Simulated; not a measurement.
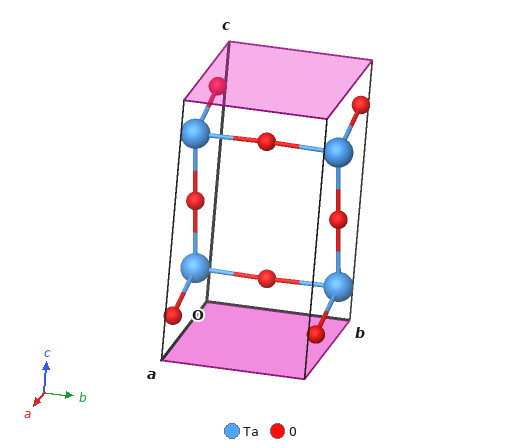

Crystal: Ta2O5, the end point of a relaxation with the program, DFT PBE+D3(BJ), scalar-relativistic, plane waves, PAW. Every member of one family of equally spaced planes, hx + ky + lz = a whole number, that cuts the unit cell is shaded (one member passes through the origin O). Symmetry computed with spglib at a tolerance of 0.002 Å; standard conventional cell.

a = 3.852 Å, b = 3.875 Å, c = 6.822 Å, α = 90.00°, β = 106.28°, γ = 90.00°.

> What are the Miller indices?

(0 0 1); the opposite sign names the same planes. The member next to the origin meets the axes a never, b never, c at 1.

> What is the spacing?

d = 6.549 Å.

> Which atoms of the cell lie in these planes (within 0.03 Å)?

No atom.

The PBE+D3(BJ) cell relaxation behind this (7 atoms in its input) took 5 min of wall time on one thread of Intel Xeon at 2.5 GHz (Skylake/Cascade Lake), with a peak memory of 0.54 GiB. The host was shared, and the program was a development build.
